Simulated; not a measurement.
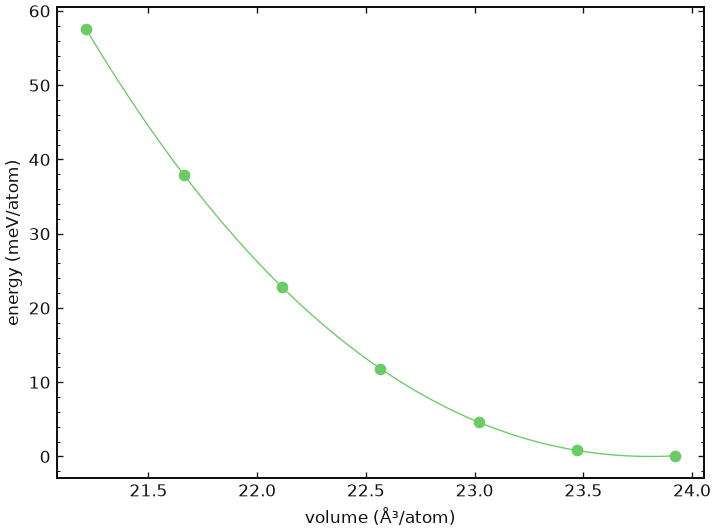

Method: all-electron LAPW DFT, no spin polarisation; energies at scaled volumes of the given cell, shape and fractions fixed, counted from the fit's minimum, third-order Birch-Murnaghan fit. Level: PBE.

k mesh 3×7×6; occupations Fermi–Dirac; smearing width 0.05 eV; potentials all electron LAPW, scalar relativistic; program settings basis error eV/atom 0.001.

Cell as given: a = 10.790 Å, b = 3.820 Å, c = 4.380 Å, α = 90.00°, β = 90.00°, γ = 90.00°; 8 atoms.

Figure. Energy against volume for GeSe, space group Pnma (No. 62).

A third-order Birch–Murnaghan fit gives V0 = 23.81 Å³/atom, B0 = 53.5 GPa and B′ = 4.2. The energy falls from 57.61 meV/atom at volume 21.21 Å³/atom to 0.09 meV/atom at 23.92 Å³/atom.

Note: shape and atomic fractions are frozen while scaling, which makes layered, chain and framework solids too stiff.

Timing: the PBE equation of state behind this (8 atoms in its input) took 6.1 min of wall time on 4 threads of Intel Xeon Platinum 8259CL (Skylake/Cascade Lake). The host was shared, and the program was a development build.
